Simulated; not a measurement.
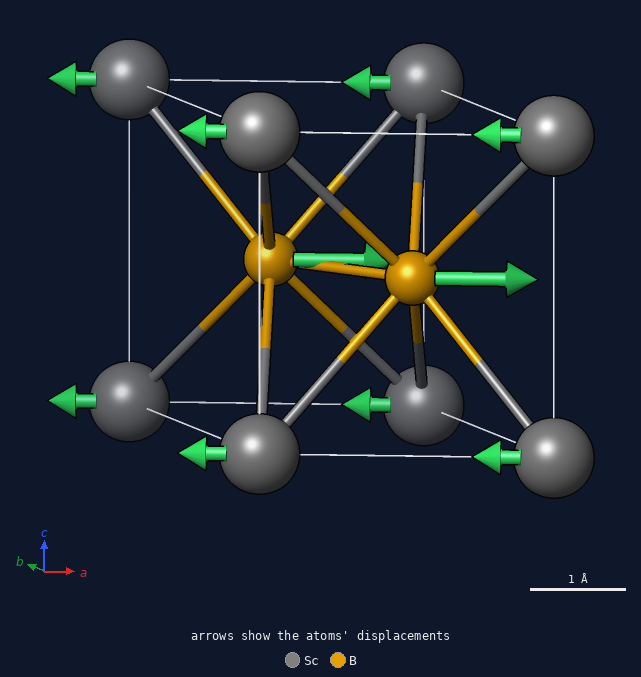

The lowest optical mode of a crystal of ScB2 at 0.98 times its rest volume, space group P6/mmm (No. 191), at the zone centre. Displacements are drawn as green arrows; their common scale and sign are arbitrary. A ball-and-stick model of the cell of the calculation, seen from a free direction.

Level of theory: DFT PBEsol, scalar-relativistic, plane waves, PAW. Set-up: plane-wave cutoff 420 eV; k-point mesh 18 × 18 × 12; occupations fermi dirac; smearing width 0.15 eV; no spin polarisation.

The frequencies depend somewhat on the k-mesh and the smearing.

### Is this crystal at a minimum with respect to the drawn distortion?

Yes: this softest mode has a real frequency, and so have all others here. That speaks for this wave vector alone: the rest of the zone isn't judged here. This is the E₁u mode (doubly degenerate; one member of the set is drawn) at 437 cm⁻¹, the lowest optical level, infrared-active by symmetry. The B sublattice moves against the Sc sublattice, along a; the kinetic energy is shared as B 68 %, Sc 32 %. In this calculation the crystal has no gap, so free carriers would screen its infrared response.

Cost: the PBEsol phonon run behind this needed 73 s of wall time on one thread of Arm Neoverse V2, with a peak memory of 1.1 GiB. Launch command: `dft run input.yaml --threads 1 --pin off --max-ram 3072MiB --backend cpu --events-out ev --progress --plain --runs-dir out`. The host was shared, so the time is rough. The program was a development build.
